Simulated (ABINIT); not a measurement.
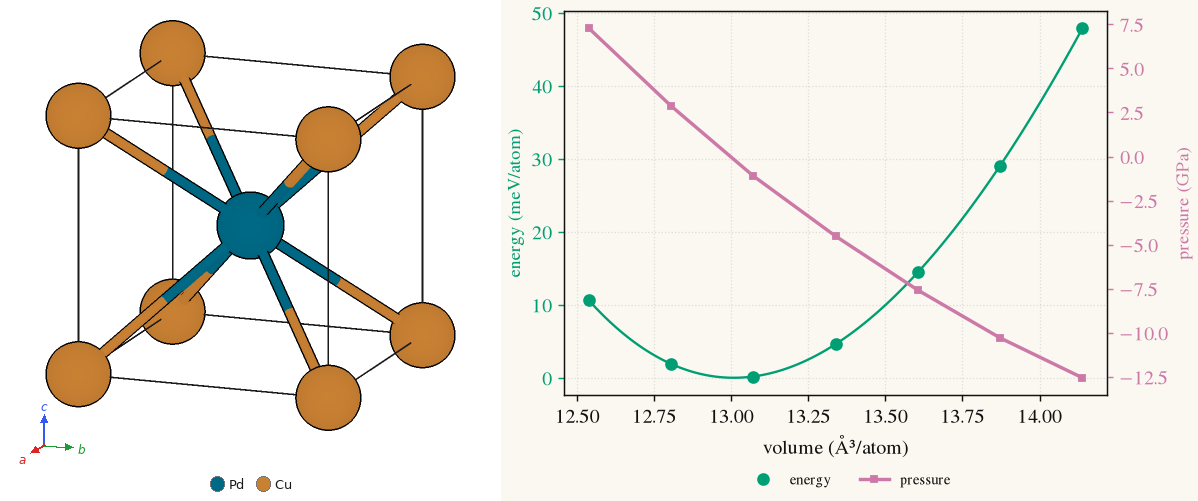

The figure shows the energy and pressure against volume for CuPd, space group Pm-3m (No. 221). The conventional cell is drawn beside the plot.

Cell as given: a = 2.988 Å, b = 2.988 Å, c = 2.988 Å, α = 90.00°, β = 90.00°, γ = 90.00°; 2 atoms.

Computed with ABINIT 10.8.3: plane-wave DFT, no spin polarisation; energies at scaled volumes of the given cell, shape and fractions fixed, counted from the fit's minimum, third-order Birch-Murnaghan fit. Level: PBEsol.

```csv
setting,value
k mesh,9×9×9
occupations,Fermi–Dirac
smearing width,0.05 eV
potentials,JTH PAW PBE v2.0
wave cutoff,707.5 eV
program settings,ecut fine grid 1306.15 eV
```

Give the values behind the plot as a table.

```
volume (Å³/atom)  energy (meV/atom)  pressure (GPa)
           12.54              10.59            7.27
           12.81               1.90            2.86
           13.07               0.17           -1.11
           13.34               4.62           -4.52
           13.61              14.45           -7.58
           13.87              29.08          -10.29
           14.14              47.87          -12.55
```

Caveats: pressures at fixed basis lie under the slope of the energies.

The PBEsol equation of state behind this (2 atoms in its input) took 4.9 min of wall time on one thread of Intel Xeon 6975P-C (Granite Rapids). The command was `abinit run.abi > log 2>&1`. The host was shared with other jobs.
